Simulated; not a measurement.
Consider Lu₂InPd₂.

Space group P4/mbm; the calculation finds a residual pressure of about 3 GPa at this fixed cell. The cell comes from a database of computed structures, not from a measurement.

```
Lu In Pd
1.0
     7.64503    0.00000    0.00000
     0.00000    7.64503    0.00000
     0.00000    0.00000    3.53748
Lu In Pd
4 2 4
Direct
  0.82833 0.32833 0.50000
  0.67167 0.82833 0.50000
  0.32833 0.17167 0.50000
  0.17167 0.67167 0.50000
  0.00000 0.00000 0.00000
  0.50000 0.50000 0.00000
  0.12857 0.37143 0.00000
  0.37143 0.87143 0.00000
  0.62857 0.12857 0.00000
  0.87143 0.62857 0.00000
```

All numbers below come from an electronic-structure code, DFT PBE, scalar-relativistic, plane waves, PAW.

### What makes up the frontier states of this crystal?

The calculation finds no gap at the Fermi level.
The states at the Fermi level: Lu 5d (55 %), In 5p (25 %) and Pd 4d (10 %) by Löwdin projection on a minimal orbital set; in space Pd about 45 %, Lu about 30 % and In about 25 %. The two measures disagree here: the projection uses a minimal set of atomic orbitals, while the spatial cells share out diffuse density by volume.

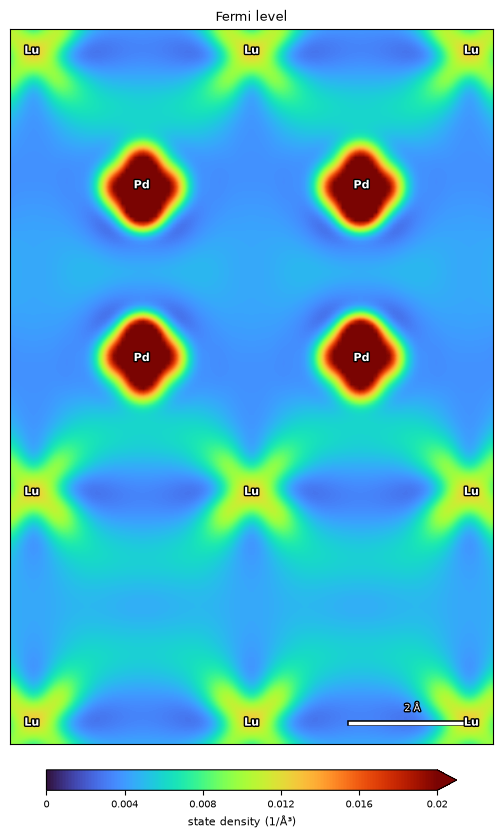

Computed densities of these states (window −0.25 to +0.25 eV about the Fermi level) on the (11̄0) plane of the conventional cell.

The plotted fields are those of the smooth pseudo-waves, so they aren't physical inside the PAW spheres.

Cost of the run: 3.4 min on 2 threads of Arm Neoverse N1 (shared host), peak memory 1.4 GiB.
